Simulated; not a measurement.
**TiPbO3: single-point calculation**

System: TiPbO3 (P4mm, 5 atoms in the cell).
Method: DFT PBEsol, scalar-relativistic, plane waves, PAW, no spin polarisation.

The structure derives from an entry of the Crystallography Open Database. It belongs to a series of runs on one base structure; here: formal polarisation by the Berry phase. Figures and captions count atoms from 1; the log counts them from 0 in places.

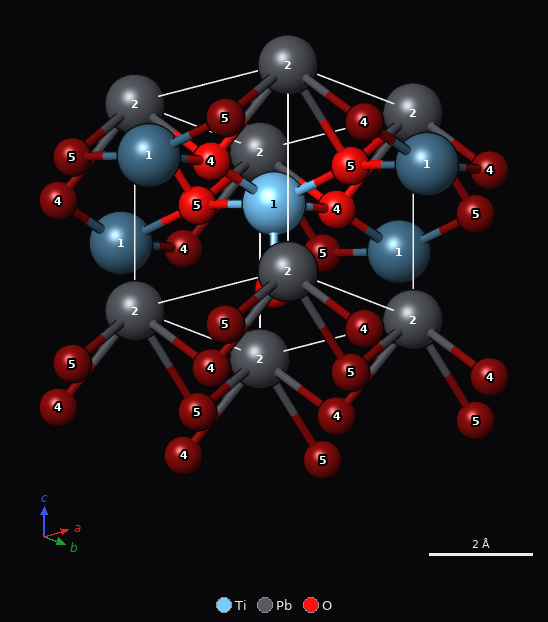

Figure 1. The structure (ball-and-stick view of the cell of the calculation, seen at an oblique angle; neighbours outside the cell are drawn fainter; atoms are numbered from 1 in the order of the input). Near neighbours in the crystal (not all of them lie inside the picture): Ti has 5 O at 1.76 to 1.97 Å; Pb has 4 O at 2.50 Å; O has 1 Ti at 1.76 Å; O has 2 Pb at 2.50 Å and 2 Ti at 1.97 Å.

**Input file**
```yaml
crystal:
  lattice:
    - [3.8615812811, 0.0, 0.0]
    - [0.0, 3.8615812811, 0.0]
    - [0.0, 0.0, 4.2542150666]
  atoms:
    - { symbol: Ti, position: [0.5, 0.5, 0.5318494178] }
    - { symbol: Pb, position: [0.0, 0.0, -0.0081121502] }
    - { symbol: O, position: [0.5, 0.5, 0.1176784683] }
    - { symbol: O, position: [0.5, 0.0, 0.619892132] }
    - { symbol: O, position: [0.0, 0.5, 0.619892132] }
basis:
  ecutwfc: 420
  ecutrho_ratio: 4
kpoints:
  mp_grid: { grid: [8, 8, 8] }
hamiltonian:
  xc: pbesol
scf:
  occupations: { method: fixed }
  convergence: { dr2_threshold: 1.0e-11 }
output:
  forces: true
  stress: true
  eigenvalues: true
  polarization: {}
```

Run as:
```bash
dft run input.yaml --threads 8 --pin off --max-ram 15360MiB --backend cpu --events-out ev --progress --plain --runs-dir out
```

**What the program printed**
```
Engine: dft, x86_64-unknown-linux-gnu
Pseudopotentials: kind: paw
Pseudopotential: Ti, paw, valence charge 12, recommended cutoff 420 eV (normal), Ti.paw
Pseudopotential: Pb, paw, valence charge 14, recommended cutoff 420 eV (normal), Pb.paw
Pseudopotential: O, paw, valence charge 6, recommended cutoff 420 eV (normal), O.paw
Functional definition: PBEsol
  exchange = pbesol_x
  correlation = pbesol_c
Crystal: 5 atoms, lattice volume = 63.438 Å³
Basis set: ecut = 420 eV, 1255 PW (Γ), exchange–correlation on 54×54×60 points (8 copies of the dense FFT grid, shifted against one another)
Bands: 27, of which v1, the nominal top of the filled ones, is band 22 counted from 1 (21 counted from 0)
Symmetry: 8 space group operations
Space group: P4mm (ITA 99), of the structure as read, at distance tolerance 4.0e-5 Å
k-points: 75 of 512 (time reversal used)
Non-local potential: Ti, projectors of the file, l = 0: 3, l = 1: 2, l = 2: 3, l = 3: 1
Non-local potential: Pb, projectors of the file, l = 0: 2, l = 1: 2, l = 2: 2, l = 3: 2
Non-local potential: O, projectors of the file, l = 0: 2, l = 1: 2, l = 2: 1
PAW form: soft (Blöchl's): semilocal exchange-correlation on the pseudo side does not see the compensation charge
PAW frozen core: Ti, regenerated for the run's functional, and the local potential with it (the file was generated under x = pbe(κ = 0.804, μ = 0.2195149727645171), c = pbe(β = 0.06672455060314922))
PAW frozen core: Pb, regenerated for the run's functional, and the local potential with it (the file was generated under x = pbe(κ = 0.804, μ = 0.2195149727645171), c = pbe(β = 0.06672455060314922))
PAW frozen core: O, regenerated for the run's functional, and the local potential with it (the file was generated under x = pbe(κ = 0.804, μ = 0.2195149727645171), c = pbe(β = 0.06672455060314922))
PAW one-centre angular grid: Ti, 590 points (default); XC on 64 Gauss nodes
PAW one-centre angular grid: Pb, 590 points (default); XC on 64 Gauss nodes
PAW one-centre angular grid: O, 110 points (default); XC on 64 Gauss nodes
Initial density: superposition of atomic densities (neutral atoms: chi_scale 0, normalization atom), corrected by the library's trained network
Initial wavefunctions: pseudopotential atomic-orbital guess
Functional: x = pbesol(κ = 0.804, μ = 0.12345679012345678), c = pbesol(β = 0.046)
SCF iter   1: F=—  HF=-15915.632043 eV  |F-HF|=—  |Δ(HF+E_count)|=         —  Δρ=1.76e-2  dr2=1.68e-1  ethr=1.77e-3  ⟨swp⟩=4.7  Hψ=8185  notcnv=0  defer=178
preconditioner: auto → Resta (q_TF=auto, 2.567 Å⁻¹)  ε∞=5.9  [insulator: Δε(μ)=1.593 eV  Ē_g=12.687 eV  n_scr=18 (ndim 8)  ℏωp=28.0 eV  f_vac=0.001  ε∞_Penn≈5.9]
SCF iter   2: F=—  HF=-15915.599781 eV  |F-HF|=—  |Δ(HF+E_count)|=   3.23e-2  Δρ=7.78e-3  dr2=3.79e-2  ethr=3.81e-4  ⟨swp⟩=2.1  Hψ=3434  notcnv=0  defer=204
SCF iter   3: F=—  HF=-15915.593261 eV  |F-HF|=—  |Δ(HF+E_count)|=   6.52e-3  Δρ=2.01e-3  dr2=2.71e-3  ethr=8.61e-5  ⟨swp⟩=2.0  Hψ=2790  notcnv=0  defer=201
SCF iter   4: F=—  HF=-15915.592827 eV  |F-HF|=—  |Δ(HF+E_count)|=   4.34e-4  Δρ=8.29e-4  dr2=3.51e-4  ethr=6.17e-6  ⟨swp⟩=2.0  Hψ=3247  notcnv=0  defer=220
SCF iter   5: F=—  HF=-15915.592841 eV  |F-HF|=—  |Δ(HF+E_count)|=   1.36e-5  Δρ=4.42e-4  dr2=1.14e-4  ethr=7.98e-7  ⟨swp⟩=2.0  Hψ=2683  notcnv=0  defer=216
SCF iter   6: F=—  HF=-15915.592834 eV  |F-HF|=—  |Δ(HF+E_count)|=   6.66e-6  Δρ=8.35e-5  dr2=3.61e-6  ethr=2.59e-7  ⟨swp⟩=2.0  Hψ=2854  notcnv=0  defer=141
SCF iter   7: F=—  HF=-15915.592878 eV  |F-HF|=—  |Δ(HF+E_count)|=   4.44e-5  Δρ=1.96e-5  dr2=3.00e-7  ethr=8.22e-9  ⟨swp⟩=2.0  Hψ=3546  notcnv=0  defer=112
SCF iter   8: F=—  HF=-15915.592878 eV  |F-HF|=—  |Δ(HF+E_count)|=   1.32e-7  Δρ=5.60e-6  dr2=2.55e-8  ethr=6.82e-10  ⟨swp⟩=2.0  Hψ=2693  notcnv=0  defer=112
SCF iter   9: F=—  HF=-15915.592878 eV  |F-HF|=—  |Δ(HF+E_count)|=   2.49e-9  Δρ=1.15e-6  dr2=1.08e-9  ethr=5.79e-11  ⟨swp⟩=2.2  Hψ=2729  notcnv=0  defer=112
SCF iter  10: F=—  HF=-15915.592878 eV  |F-HF|=—  |Δ(HF+E_count)|=  1.78e-10  Δρ=3.09e-7  dr2=8.86e-11  ethr=2.46e-12  ⟨swp⟩=2.1  Hψ=3035  notcnv=0  defer=112
SCF iter  11: F=—  HF=-15915.592878 eV  |F-HF|=—  |Δ(HF+E_count)|=  7.28e-12  Δρ=2.21e-7  dr2=3.53e-11  ethr=1.00e-12  ⟨swp⟩=12.6  Hψ=12011  notcnv=0
SCF iter  12: F=-15915.592878 eV  HF=-15915.592878 eV  |F-HF|=1.82e-12  |Δ(HF+E_count)|=  1.82e-12  Δρ=3.77e-8  dr2=1.27e-12  ethr=1.00e-12  ⟨swp⟩=5.0  Hψ=9098  notcnv=0
SCF 1 converged in 12 iterations: F = -15915.592878 eV  dr2 = 1.27e-12
  greatest PAW one-centre occupation: 0.999 electrons in one spin orbital (limit 2), on the Ti atom at site 0 (counted from 0), in its partial waves of l = 0
```

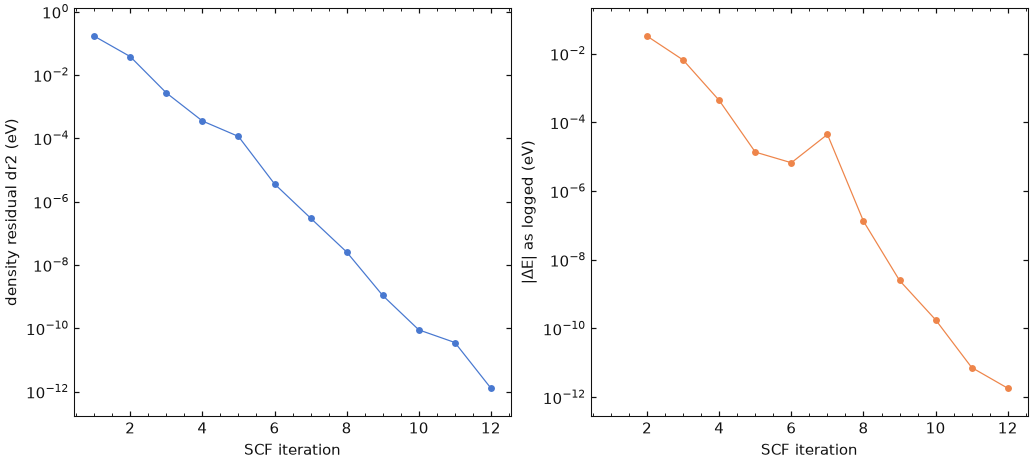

Figure 2. Convergence of the self-consistent field: density residual dr2 and size of the energy change against the SCF iteration. The residual falls at every step.

```
NSCF: frozen V_eff on 78 k-points
SCF converged after 12 iterations
Free energy (F): -15915.592878 eV
Harris-Foulkes:  -15915.592878 eV  (|F-HF|=1.82e-12)
Internal energy: -15915.592878 eV  (E = F + TS)
E sigma→0 (E₀):  -15915.592878 eV
Fermi energy:    10.269548 eV
--- Per-component energies (eV) ---
  E_band       = -182.141730
  E_kinetic    = 1084.251963
  E_local      = -2715.277867  (includes V_loc(G=0)·N_el)
  E_nonlocal   = 501.775329
  E_hartree    = 1044.254870
  E_xc         = -536.883344
  E_vxc        = -537.919981  (∫ρ·V_xc dr)
  E_paw        = -11729.420361  (= ΣΔE_a)
  E_vpaw       = -603.488419  (= ΣTr[D̂ρ^β])
  E_aug_tail   = 0.007504  (compensation charges beyond the density's cutoff)
  E_ewald      = -3564.608336
  E_core_change = 0.307365  (= ΣΔE_core)
  E_smearing   = -0.000000  (= −TS)
  E_closure    = 0.000000  (closes the sum)
  Σ components = -15915.592878   (vs F -15915.592878, Δ=0.00e0)
--- Forces (eV/Å), atoms counted from 1 ---
  atom   1  Ti    -0.00000000     0.00000000     0.00194649
  atom   2  Pb    -0.00000000     0.00000000    -0.00077039
  atom   3  O     -0.00000000     0.00000000    -0.00131045
  atom   4  O     -0.00000000     0.00000000     0.00006899
  atom   5  O      0.00000000     0.00000000     0.00006899
  max |Σ_I F_I| component: 3.63e-6 eV/Å
--- Stress (GPa, compression-positive) ---
       -0.008031       0.000000       0.000000
        0.000000      -0.008031       0.000000
        0.000000       0.000000       0.029270
  P = ⅓ Tr σ = 0.0044 GPa (0.044 kbar)
--- Band table (eV; the first three rows and the last of 75) ---
  k-point 0: bands = ["-46.2483", "-22.7592", "-22.6122", "-22.6122", "-7.9206", "-6.8642", "-6.5827", "-5.2273", "-5.2273", "-5.1815", "-5.1132", "-4.9964", "3.9436", "6.1898", "6.1898", "6.6968", "7.7208", "7.7208", "8.1814", "8.2050", "8.8129", "8.8129", "11.9692", "13.2902", "13.2902", "14.5936", "14.8637"]
  k-point 1: bands = ["-46.2482", "-22.7629", "-22.6121", "-22.6121", "-7.8780", "-6.8539", "-6.5758", "-5.2301", "-5.2301", "-5.1813", "-5.1124", "-5.0096", "3.7039", "6.1830", "6.1830", "6.9087", "7.7063", "7.7063", "8.1274", "8.1633", "8.8331", "8.8331", "11.9686", "13.3803", "13.3803", "14.5965", "15.1263"]
  k-point 2: bands = ["-46.2481", "-22.7717", "-22.6117", "-22.6117", "-7.7708", "-6.8283", "-6.5616", "-5.2370", "-5.2370", "-5.1807", "-5.1107", "-5.0421", "3.2542", "6.1627", "6.1627", "6.8982", "7.6869", "7.6869", "8.1213", "8.4478", "8.8733", "8.8733", "11.9670", "13.6033", "13.6033", "14.5012", "14.6030"]
  k-point 74: bands = ["-46.2447", "-22.7755", "-22.6835", "-22.6835", "-6.8016", "-6.8016", "-6.5841", "-5.1626", "-5.1384", "-4.8968", "-4.7998", "-4.7998", "3.0935", "4.9811", "4.9811", "5.1892", "5.9341", "6.0844", "6.3434", "9.3288", "9.3288", "9.6662", "13.5334", "13.5334", "13.9929", "16.4170", "16.7439"]
--- Formal polarisation (Berry phase): one branch of a lattice of values; only differences between neighbouring runs are physical ---
  axis  mesh            electronic          ionic      p = total  spread (rad)  least overlap  resolved gap  δp at fixed H ≤   (phases in cycles; p mod 2; gap in eV; gap and δp judge the states as solved, not the mesh's step, its correction or the SCF's stop)
  b1    8×8×8           0.00000000    12.00000000    12.00000000      0.000000         0.9289        2.3475           3.0e-6
  b2    8×8×8          -0.00000000    12.00000000    12.00000000      0.000000         0.9289        2.3475           3.0e-6
  b3    8×8×8           0.65366029    14.41339930    15.06705959      0.342076         0.9428        2.3475           2.8e-6
  quantum along a1:   0.12174339 e/Å² =   195.054407 µC/cm²
  quantum along a2:   0.12174339 e/Å² =   195.054407 µC/cm²
  quantum along a3:   0.13412188 e/Å² =   214.886943 µC/cm²
  P = (  0.73046031,   0.73046031,   1.01041118) e/Å² = ( 1170.326443,  1170.326443,  1618.857190) µC/cm²  (mod the quanta)
```

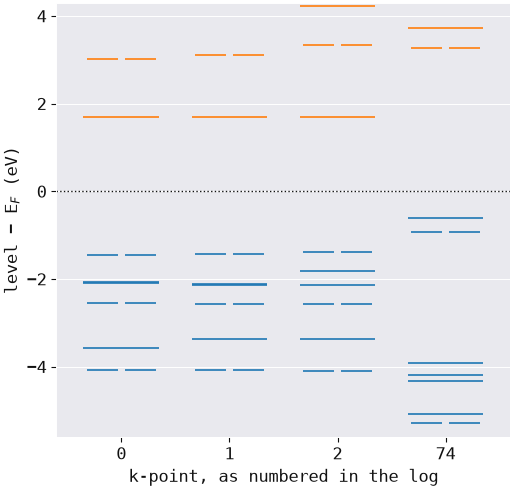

Figure 3. Kohn–Sham levels near the Fermi level (dotted) at the few k-points that the log prints; levels within 0.02 eV of each other stand side by side. Among these points the highest filled and lowest empty levels are 2.30 eV apart; the gap on the full mesh, 1.70 eV, has an edge at a point that isn't printed.

**Summary**

| quantity | value |
| --- | --- |
| outcome | converged |
| space group (tolerance 0.01 Å) | P4mm (99) |
| electrons treated | 44 |
| free energy | −15915.5929 eV |
| Fermi energy | 10.270 eV |
| gap on the k-point mesh | 1.70 eV |
| pressure | 0.00 GPa |
| largest force (length of the vector) | 0.002 eV/Å |
| hardware | 8 threads of AMD EPYC (Zen 3), 32 GiB of memory available, shared host |
| wall time | 7.2 s (CPU time 49 s) |
| peak memory | 0.7 GiB |

**Notes**

Spin–orbit coupling is left out, which matters for Pb.
